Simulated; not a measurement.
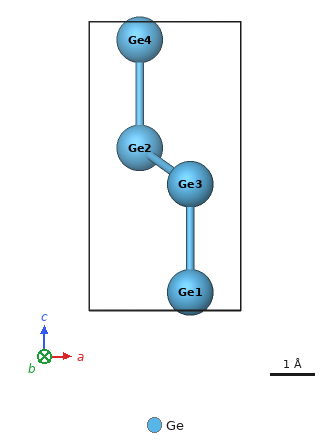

Fig. 1: The input geometry (ball-and-stick view of the cell of the calculation, along the b axis; atoms are numbered from 1 in the order of the input).

**Ge: geometry relaxation**

The run: geometry relaxation of Ge (P6₃/mmc, 4 atoms in the cell). Method and program: DFT r2SCAN, scalar-relativistic, plane waves, PAW, no spin polarisation.

The structure derives from a Materials Project entry. It belongs to a series of runs on one base structure; here: the database's cell, atoms relaxed. Figures and captions count atoms from 1; the log counts them from 0 in places.

Output:
```
Warning: output.stress: scf.convergence.dr2_threshold = 1e-7 eV (the SCF's general default) is looser than the 4e-10 eV advised for a printed stress (1e-10 eV for each atom of the cell: 4). What an SCF threshold leaves in a stress goes as its square root, and in the free energy as the threshold itself, and one threshold admits the most on a small cell: of the crystals measured, under no hybrid functional and no lock of the moments, on runs that ended without the residual-converged pass, on stresses that held no estimate of that error, the worst erred by over 100 MPa in a component at 1e-7 eV an atom and by under 5 at 1e-10. Every solve of this run answers to scf.convergence.dr2_threshold, and the tensor of one is reported: a single SCF on the reported geometry and on this run's grids (its basis.xc_grid and basis.ecutrho_ratio typed), with scf.convergence.dr2_threshold at 4e-10 eV or tighter, prints it and tightens no other solve. Else set scf.convergence.dr2_threshold to 4e-10 eV or tighter. The threshold is an SCF's pass mark: one that does not reach it within its budget of iterations ends unconverged, or closes short of it on a stop that the run arms, and scf.convergence.dr2_threshold's page says what that costs each kind of run
Engine: dft, aarch64-unknown-linux-gnu
Pseudopotentials: kind: paw
Pseudopotential: Ge, paw, valence charge 14, recommended cutoff 500 eV (meta_gga), Ge.paw
Functional definition: r2SCAN
  parameter k0 = 0.174
  parameter k1 = 0.065
  parameter a1 = 4.9479
  exchange = r2scan_x(k0 = k0, k1 = k1, a1 = a1)
  correlation = r2scan_c
Crystal: 4 atoms, lattice volume = 91.333 Å³
Basis set: ecut = 500 eV, 2311 PW (Γ), exchange–correlation on 120×120×200 points (64 copies of the dense FFT grid, shifted against one another)
Bands: 34, of which v1, the nominal top of the filled ones, is band 28 counted from 1 (27 counted from 0)
Symmetry: 24 space group operations
Space group: P63/mmc (ITA 194), of the structure as read, at distance tolerance 4.5e-5 Å
k-points: 76 of 864
Non-local potential: Ge, projectors of the file, l = 0: 2, l = 1: 2, l = 2: 3, l = 3: 1
PAW form: soft (Blöchl's): semilocal exchange-correlation on the pseudo side does not see the compensation charge
PAW frozen core: Ge, regenerated for the run's functional (the file was generated under x = pbe(κ = 0.804, μ = 0.2195149727645171), c = pbe(β = 0.06672455060314922))
PAW one-centre angular grid: Ge, 590 points (default); XC on 160 Gauss nodes
Initial density: superposition of atomic densities (neutral atoms: chi_scale 0, normalization atom), corrected by the library's trained network
Initial wavefunctions: pseudopotential atomic-orbital guess
Functional: x = r2scan, c = r2scan; τ floored in thin density (d = 2e-4 eV/Å³)
SCF iter   1: F=—  HF=-17211.537899 eV  |F-HF|=—  |Δ(HF+E_count)|=         —  Δρ=6.45e-3  dr2=1.27e-2  dr2_τ=8.88e-3  ethr=1.77e-3  ⟨swp⟩=6.5  Hψ=9784  notcnv=0
preconditioner: auto → Resta (q_TF=auto, 2.515 Å⁻¹)  ε∞=2.5  [insulator: Δε(μ)=0.054 eV  Ē_g=23.517 eV  σ=0.010 eV  W_gap=1.00  n_scr=22 (ndim 8)  ℏωp=29.1 eV  f_vac=0.073  D(μ)=0.00/eV (n_scr^D=0)  ε∞_Penn≈2.5]
SCF iter   2: F=—  HF=-17211.556774 eV  |F-HF|=—  |Δ(HF+E_count)|=   1.89e-2  Δρ=1.69e-3  dr2=1.08e-3  dr2_τ=4.93e-5  ethr=2.27e-5  ⟨swp⟩=3.0  Hψ=5971  notcnv=0  defer=109
SCF iter   3: F=—  HF=-17211.556883 eV  |F-HF|=—  |Δ(HF+E_count)|=   1.09e-4  Δρ=1.20e-3  dr2=4.71e-4  dr2_τ=5.02e-6  ethr=1.94e-6  ⟨swp⟩=2.0  Hψ=4891  notcnv=0  defer=109
SCF iter   4: F=—  HF=-17211.556972 eV  |F-HF|=—  |Δ(HF+E_count)|=   8.94e-5  Δρ=4.61e-5  dr2=1.42e-6  dr2_τ=7.93e-8  ethr=8.40e-7  ⟨swp⟩=2.0  Hψ=3350  notcnv=0  defer=109
iter 5 did not close the SCF: its close was put off for the readings that it lacked (scf_convergence_deferred on its scf_iter line)
SCF iter   5: F=-17211.556972 eV  HF=-17211.556972 eV  |F-HF|=1.20e-7  |Δ(HF+E_count)|=   3.55e-7  Δρ=1.79e-5  dr2=2.49e-7  dr2_τ=4.08e-9  ethr=2.53e-9  ⟨swp⟩=2.0  Hψ=4603  notcnv=0  defer=109
SCF iter   6: F=-17211.556972 eV  HF=-17211.556972 eV  |F-HF|=7.28e-11  |Δ(HF+E_count)|=   1.70e-7  Δρ=2.26e-6  dr2=5.54e-9  dr2_τ=3.05e-10  ethr=4.45e-10  ⟨swp⟩=10.3  Hψ=16474  notcnv=0
SCF 1 converged in 6 iterations: F = -17211.556972 eV  dr2 = 5.54e-9
  greatest PAW one-centre occupation: 0.998 electrons in one spin orbital (limit 2), on the Ge atom at site 3 (counted from 0), in its partial waves of l = 2
relax step   1: F+E_penalty+E_count = -17211.55697186 eV  Δ(F+E_penalty+E_count) = +0.000e0 eV  max|allowed force component| = 2.139e-3 eV/Å  Δτ_max = 0.0000 Å  (6 SCF iters, dr2 threshold 2.50e-6 eV, accepted)
Initial density: handed on by an earlier stage of this run
Initial wavefunctions: those handed on with the density
iter 1 solved again at ethr=9.90e-12 eV; its pass at ethr=3.10e-3 eV (dr2=5.54e-9 eV) is discarded
SCF iter   1: F=—  HF=-17211.556972 eV  |F-HF|=—  |Δ(HF+E_count)|=         —  Δρ=2.26e-6  dr2=5.54e-9  dr2_τ=3.05e-10  ethr=9.90e-12  ⟨swp⟩=1.0  Hψ=6992  notcnv=0
preconditioner: auto → Resta (q_TF=auto, 2.515 Å⁻¹)  ε∞=2.5  [insulator: Δε(μ)=0.086 eV  Ē_g=23.371 eV  σ=0.010 eV  W_gap=1.00  n_scr=22 (ndim 8)  ℏωp=29.1 eV  f_vac=0.074  D(μ)=0.00/eV (n_scr^D=0)  ε∞_Penn≈2.5]
SCF iter   2: F=-17211.556972 eV  HF=-17211.556972 eV  |F-HF|=1.18e-9  |Δ(HF+E_count)|=  6.58e-10  Δρ=1.33e-6  dr2=2.02e-9  dr2_τ=1.32e-11  ethr=9.90e-12  ⟨swp⟩=6.1  Hψ=12086  notcnv=0
SCF 2 converged in 2 iterations: F = -17211.556972 eV  dr2 = 2.02e-9
relax step   2: F+E_penalty+E_count = -17211.55697186 eV  Δ(F+E_penalty+E_count) = -1.764e-9 eV  max|allowed force component| = 2.136e-3 eV/Å  Δτ_max = 0.0000 Å  (2 SCF iters, accepted)
iter 1 solved again at ethr=3.61e-12 eV; its pass at ethr=3.10e-3 eV (dr2=2.02e-9 eV) is discarded
SCF iter   1: F=—  HF=-17211.556972 eV  |F-HF|=—  |Δ(HF+E_count)|=         —  Δρ=1.33e-6  dr2=2.02e-9  dr2_τ=1.32e-11  ethr=3.61e-12  ⟨swp⟩=1.0  Hψ=9442  notcnv=0
SCF iter   2: F=-17211.556972 eV  HF=-17211.556972 eV  |F-HF|=6.00e-10  |Δ(HF+E_count)|=  8.00e-10  Δρ=8.27e-7  dr2=8.28e-10  dr2_τ=4.23e-12  ethr=3.61e-12  ⟨swp⟩=6.0  Hψ=11727  notcnv=0
SCF 3 converged in 2 iterations: F = -17211.556972 eV  dr2 = 8.28e-10
```

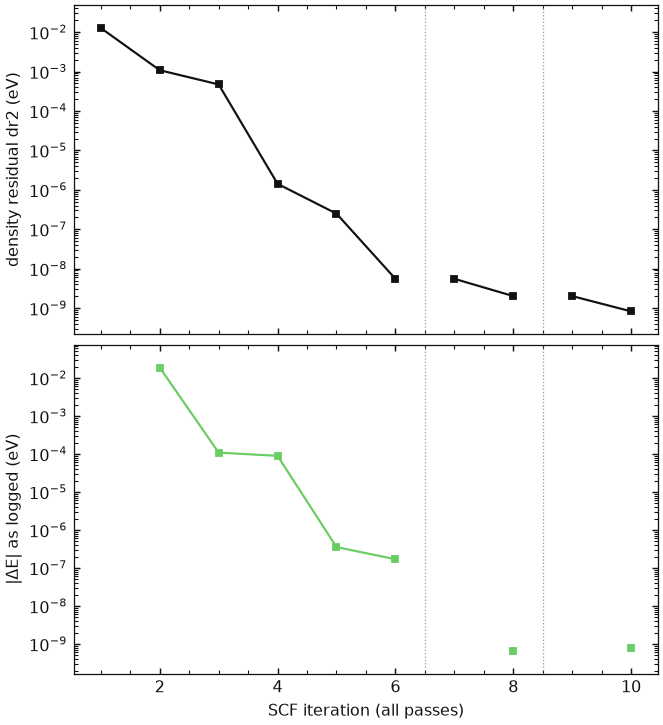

Fig. 2: Convergence of the self-consistent field: density residual dr2 and size of the energy change against the SCF iteration. Dotted lines part the SCF passes that the log prints in full.

```
SCF converged after 2 iterations
Free energy (F): -17211.556972 eV
Harris-Foulkes:  -17211.556972 eV  (|F-HF|=6.00e-10)
Internal energy: -17211.556972 eV  (E = F + TS)
E sigma→0 (E₀):  -17211.556972 eV
Fermi energy:    8.485939 eV
--- Per-component energies (eV) ---
  E_band       = -640.954181
  E_kinetic    = 443.979645
  E_local      = -9927.216338  (includes V_loc(G=0)·N_el)
  E_nonlocal   = 1680.086267
  E_hartree    = 4360.684809
  E_xc         = -276.344036
  E_vxc        = -271.534746  (∫ρ·V_xc dr)
  E_paw        = -8136.678752  (= ΣΔE_a)
  E_vpaw       = -1302.881979  (= ΣTr[D̂ρ^β])
  E_aug_tail   = 0.000065  (compensation charges beyond the density's cutoff)
  E_vtau       = 15.244051  (kinetic-family band-sum trace: ∫τ·v_τ [+ j·A + Jᵃ·Aᵃ] dr)
  E_ewald      = -5351.725568
  E_core_change = -4.343063  (= ΣΔE_core)
  E_smearing   = -0.000000  (= −TS)
  E_closure    = 0.000000  (closes the sum)
  Σ components = -17211.556972   (vs F -17211.556972, Δ=0.00e0)
--- Forces (eV/Å), atoms counted from 1 ---
  atom   1  Ge    -0.00000000     0.00000000     0.00213976
  atom   2  Ge     0.00000000    -0.00000000     0.00213976
  atom   3  Ge     0.00000000     0.00000000    -0.00213976
  atom   4  Ge     0.00000000    -0.00000000    -0.00213976
  max |Σ_I F_I| component: 1.62e-17 eV/Å
--- Stress (GPa, compression-positive) ---
       -0.085346      -0.000000       0.000000
       -0.000000      -0.085346       0.000000
        0.000000       0.000000       0.059916
  P = ⅓ Tr σ = -0.0369 GPa (-0.369 kbar)
--- Band table (eV; the first three rows and the last of 76) ---
  k-point 0: bands = ["-17.1773", "-17.1773", "-17.1378", "-17.1368", "-17.1368", "-17.1243", "-17.1093", "-17.1093", "-17.0537", "-17.0537", "-16.9214", "-16.9214", "-16.9121", "-16.8957", "-16.8907", "-16.8907", "-16.8669", "-16.8669", "-16.8395", "-16.8395", "-4.9785", "-2.8367", "0.4481", "6.7629", "6.7629", "8.1526", "8.4426", "8.4426", "8.5285", "8.7218", "10.7508", "10.7508", "11.2600", "13.1533"]
  k-point 1: bands = ["-17.1753", "-17.1753", "-17.1415", "-17.1415", "-17.1366", "-17.1249", "-17.1041", "-17.1041", "-17.0575", "-17.0575", "-16.9187", "-16.9187", "-16.9113", "-16.8971", "-16.8922", "-16.8922", "-16.8651", "-16.8651", "-16.8413", "-16.8413", "-4.8908", "-3.1147", "0.9043", "6.6912", "6.8404", "6.8404", "8.2571", "8.2571", "8.6195", "9.8158", "10.9388", "10.9388", "11.3833", "12.9526"]
  k-point 2: bands = ["-17.1695", "-17.1695", "-17.1509", "-17.1509", "-17.1335", "-17.1267", "-17.0931", "-17.0931", "-17.0673", "-17.0673", "-16.9119", "-16.9119", "-16.9090", "-16.9008", "-16.8967", "-16.8967", "-16.8600", "-16.8600", "-16.8462", "-16.8462", "-4.6312", "-3.6715", "1.9908", "4.9942", "7.0664", "7.0664", "7.8500", "7.8500", "8.8876", "9.7961", "11.3768", "11.3768", "12.4769", "12.4769"]
  k-point 75: bands = ["-17.1933", "-17.1933", "-17.1698", "-17.1698", "-17.1011", "-17.1011", "-17.0310", "-17.0310", "-17.0055", "-17.0055", "-16.9885", "-16.9885", "-16.9497", "-16.9497", "-16.9186", "-16.9186", "-16.8432", "-16.8432", "-16.8150", "-16.8150", "-1.7211", "-1.7211", "-0.1179", "-0.1179", "3.8852", "3.8852", "6.1878", "6.1878", "9.8574", "9.8574", "12.7563", "12.7563", "14.5282", "14.5282"]
--- Relaxed structure (2 steps of the walk, 2 accepted, 0 SCFs on fresh bases) ---
  F+E_penalty+E_count = -17211.55697186 eV   max|allowed force component| = 2.136e-3 eV/Å
  atoms:
    - { symbol: Ge, position: [0.6666666666666666, 0.3333333333333333, 0.06290124999999999] }
    - { symbol: Ge, position: [0.33333333333333337, 0.6666666666666666, 0.56290125] }
    - { symbol: Ge, position: [0.6666666666666666, 0.3333333333333333, 0.4370987499999999] }
    - { symbol: Ge, position: [0.33333333333333337, 0.6666666666666666, 0.93709875] }
```

Trajectory as extended XYZ (Å, eV, eV/Å), 2 frames, from step=1 to step=2:
```
4
Lattice="3.9976 0.0000 0.0000 -1.9988 3.4620 0.0000 0.0000 0.0000 6.5994" Properties=species:S:1:pos:R:3:forces:R:3 step=1 energy=-17211.55697
Ge    1.9988    1.1540    0.4151    0.0000   0.0000   0.0021
Ge    0.0000    2.3080    3.7148    0.0000   0.0000   0.0021
Ge    1.9988    1.1540    2.8846    0.0000   0.0000  -0.0021
Ge    0.0000    2.3080    6.1843    0.0000   0.0000  -0.0021
4
Lattice="3.9976 0.0000 0.0000 -1.9988 3.4620 0.0000 0.0000 0.0000 6.5994" Properties=species:S:1:pos:R:3:forces:R:3 step=2 energy=-17211.55697
Ge    1.9988    1.1540    0.4151    0.0000   0.0000   0.0021
Ge    0.0000    2.3080    3.7148    0.0000   0.0000   0.0021
Ge    1.9988    1.1540    2.8846    0.0000   0.0000  -0.0021
Ge    0.0000    2.3080    6.1843    0.0000   0.0000  -0.0021
```

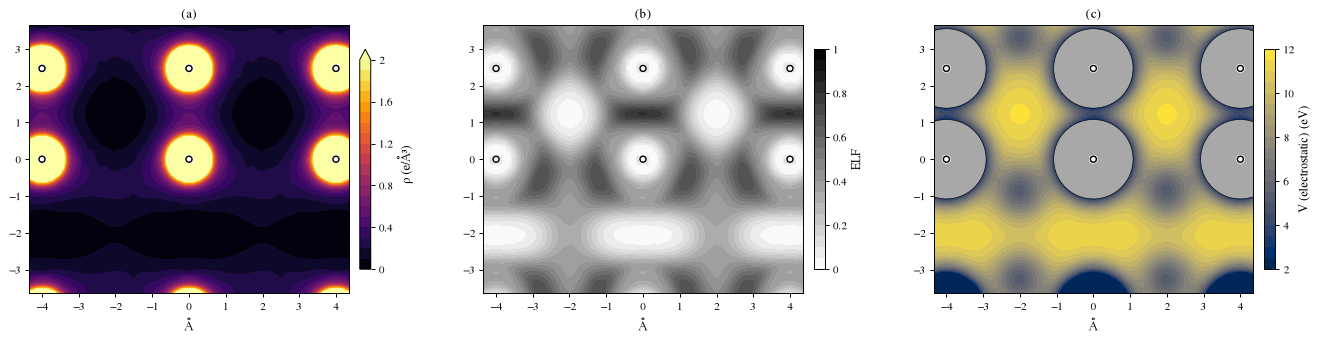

Fig. 3: (a) valence charge density (pseudo); (b) ELF; (c) electrostatic potential (local pseudopotential plus Hartree) felt by an electron on the (010) plane of the conventional cell. Circles mark the nuclei in the plane (Ge). Grey discs, where drawn, cover atomic cores. Ge–Ge (2.47 Å): ρ at the midpoint is about 0.51 e/Å³; the ELF peaks at about 0.80 between the atoms (localised, shared-pair bonding). The density dies away to nearly zero in the voids. Outside the cores the potential energy rises away from the atoms and is highest about 2.3 Å from the nearest atoms; outside the discs it spans about 9 eV, and its zero is arbitrary. In a PAW calculation such maps are meaningful between the atoms, not at the nuclei.

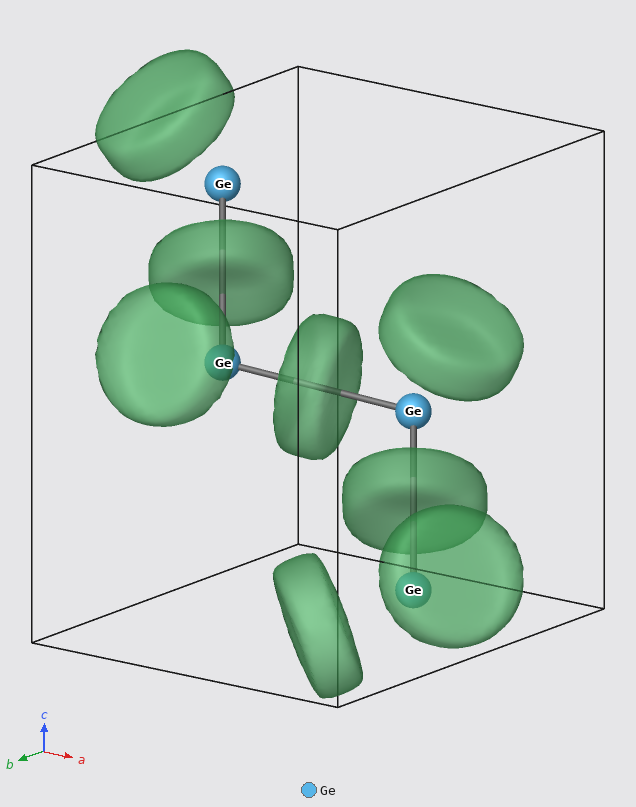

Fig. 4: Isosurface of the ELF at 0.55 (green), seen at an oblique angle. Core shells and regions of very low density are left out. Sticks mark near contacts. The outline is the cell set on symmetry axes. Values along some short contacts: Ge–Ge (2.45 Å): the ELF peaks at about 0.80 between the atoms (a covalent bond).

This output came from the following input.

Input:
```yaml
crystal:
  lattice:
    - [3.9975858431, 0.0, 0.0]
    - [-1.9987929216, 3.462010894, 0.0]
    - [0.0, 0.0, 6.59937795]
  atoms:
    - { symbol: Ge, position: [0.66666667, 0.33333333, 0.06290125] }
    - { symbol: Ge, position: [0.33333333, 0.66666667, 0.56290125] }
    - { symbol: Ge, position: [0.66666667, 0.33333333, 0.43709875] }
    - { symbol: Ge, position: [0.33333333, 0.66666667, 0.93709875] }
basis:
  ecutwfc: 500
kpoints:
  mp_grid: { grid: [12, 12, 6] }
hamiltonian:
  xc: r2scan
scf:
  occupations: { method: gaussian, width: 0.01 }
output:
  forces: true
  stress: true
  eigenvalues: true
  write_density: true
  write_potential: true
  elf: true
  volumetric_format: npy
relax:
  adjacent_minimum: "off"
  f_tol: 0.01
  max_steps: 40
```

Command:
```bash
dft run input.yaml --threads 1 --pin off --max-ram 2560MiB --backend cpu --events-out ev --progress --plain --runs-dir out
```

Key numbers:

```csv
quantity,value
outcome,converged
space group (tolerance 0.01 Å),P6₃/mmc (194)
electrons treated,56
free energy,−17211.5570 eV
Fermi energy,8.486 eV
gap on the k-point mesh,0.09 eV
pressure,−0.04 GPa
final volume,91.33 Å³
largest force (length of the vector) at the end,0.002 eV/Å
final cell,"a = 3.998 Å, b = 3.998 Å, c = 6.599 Å, α = 90.00°, β = 90.00°, γ = 120.00°"
hardware,"1 thread of Arm Neoverse V2, 24 GiB of memory available, shared host"
wall time,78 s
peak memory,0.77 GiB
```

The program warns: the SCF threshold is looser than advised for the printed stress.
